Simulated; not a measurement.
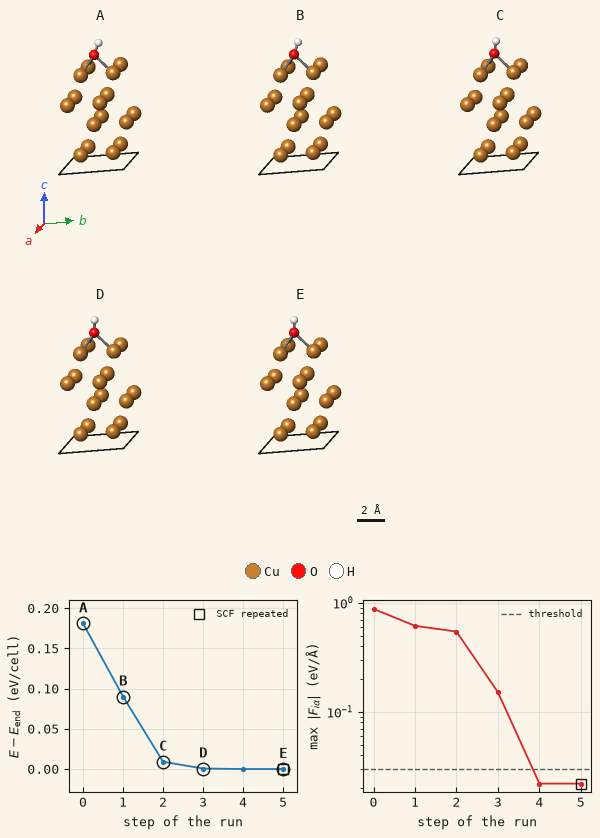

Frames of a constrained relaxation of a slab of composition Cu16HO (cut from the Fm-3m phase), marked on the history of the run. Style: ball-and-stick. Shown: the cell of the calculation, outlined in the plane, without the vacuum (origin shifted), slightly off an axis.

Case: OH put at a hollow Cu-Cu-Cu site. The slab is the (1 1 1) face of Cu with OH on it. 8 atoms are held fixed.

Computed with DFT PBE, scalar-relativistic, plane waves, PAW.

The input:
```yaml
crystal:
  lattice:
    - [5.1332392119, 0.0, 0.0]
    - [-2.5666196059, 4.4455155612, 0.0]
    - [0.0, 0.0, 26.1669083984]
  atoms:
    - { symbol: Cu, position: [0.3333333333, 0.1666666667, 0.3248377634] }
    - { symbol: Cu, position: [0.3333333333, 0.6666666667, 0.3248377634] }
    - { symbol: Cu, position: [0.8333333333, 0.1666666667, 0.3248377634] }
    - { symbol: Cu, position: [0.8333333333, 0.6666666667, 0.3248377634] }
    - { symbol: Cu, position: [0.6666666667, 0.3333333333, 0.4049250287] }
    - { symbol: Cu, position: [0.6666666667, 0.8333333333, 0.4049250287] }
    - { symbol: Cu, position: [0.1666666667, 0.3333333333, 0.4049250287] }
    - { symbol: Cu, position: [0.1666666667, 0.8333333333, 0.4049250287] }
    - { symbol: Cu, position: [0.0, 0.5, 0.4838418547] }
    - { symbol: Cu, position: [0.0, 0.0, 0.4838418547] }
    - { symbol: Cu, position: [0.5, 0.5, 0.4838418547] }
    - { symbol: Cu, position: [0.5, 0.0, 0.4838418547] }
    - { symbol: Cu, position: [0.3333333333, 0.6666666667, 0.5628082533] }
    - { symbol: Cu, position: [0.3333333333, 0.1666666667, 0.5628082533] }
    - { symbol: Cu, position: [0.8333333333, 0.6666666667, 0.5628082533] }
    - { symbol: Cu, position: [0.8333333333, 0.1666666667, 0.5628082533] }
    - { symbol: O, position: [0.1666666667, 0.3333333333, 0.6132536471] }
    - { symbol: H, position: [0.145727602, 0.3986479654, 0.6468839097] }
basis:
  ecutwfc: 420
kpoints:
  mp_grid: { grid: [6, 6, 1] }
hamiltonian:
  xc: pbe
scf:
  occupations: { method: gaussian, width: 0.1 }
output:
  forces: true
  eigenvalues: true
  write_density: true
  write_potential: true
  elf: true
  volumetric_format: npy
relax:
  adjacent_minimum: "off"
  f_tol: 0.03
  max_steps: 70
  constraints: [{ sites: [0, 1, 2, 3, 4, 5, 6, 7] }]
efield:
  axis: 3
  dipole_correction: true
  ramp_width: 0.04
```

Run as
```bash
dft run input.yaml --threads 4 --pin off --max-ram 10240MiB --backend cpu --events-out ev --progress --plain --runs-dir out
```

> What happens along the run?

Over 4 accepted moves (5 points after the start) the energy falls by 0.181 eV per cell of the calculation. Largest force component left free by the constraints: 0.88 eV/Å at the start, 0.022 eV/Å at the end. 1 step only repeated the SCF at the same geometry. The largest move is that of H18, 0.42 Å at 63° to the normal (+c side). By element the largest moves are H 0.42 Å, Cu 0.10 Å, O 0.10 Å. The cell stays as it was. Among the contacts that change: Cu13–Cu14 2.567 → 2.640 Å, Cu13–Cu14 (another image) 2.567 → 2.493 Å, Cu10–Cu15 2.543 → 2.473 Å, Cu9–Cu15 2.543 → 2.475 Å. Among the angles between lasting bonds that change: Cu14–O17–H18 154.4° → 132.6°, Cu13–O17–H18 112.4° → 131.5°, Cu16–O17–H18 122.3° → 131.7°. From step 0 to 1: H18 moves most (0.07 Å), energy −90.9 meV per cell of the calculation. From step 1 to 2: H18 moves most (0.20 Å), energy −81.1 meV per cell of the calculation. From step 2 to 3: H18 moves most (0.14 Å), energy −8.4 meV per cell of the calculation. From step 3 to 5: H18 moves most (0.04 Å), energy −0.6 meV per cell of the calculation.

```
step  E − E(0), meV/atom  largest force component, eV/Å                         note
   0                0.00                         0.8774                             
   1               -5.05                         0.6144                             
   2               -9.56                         0.5440                             
   3              -10.03                         0.1513                             
   4              -10.06                         0.0220                             
   5              -10.06                         0.0220  same geometry, SCF repeated
```

Limits of the set-up: the cell has an odd number of electrons but was run without spin polarisation; the periodic images lie only 5.1 Å apart, so the values are limited by the cell's size.

Cost: the PBE relaxation behind this (18 atoms in its input) needed 9.3 min of wall time on 4 threads of Arm Neoverse V2, with a peak memory of 3.2 GiB. The host was shared, so the time is rough. The program was a development build.
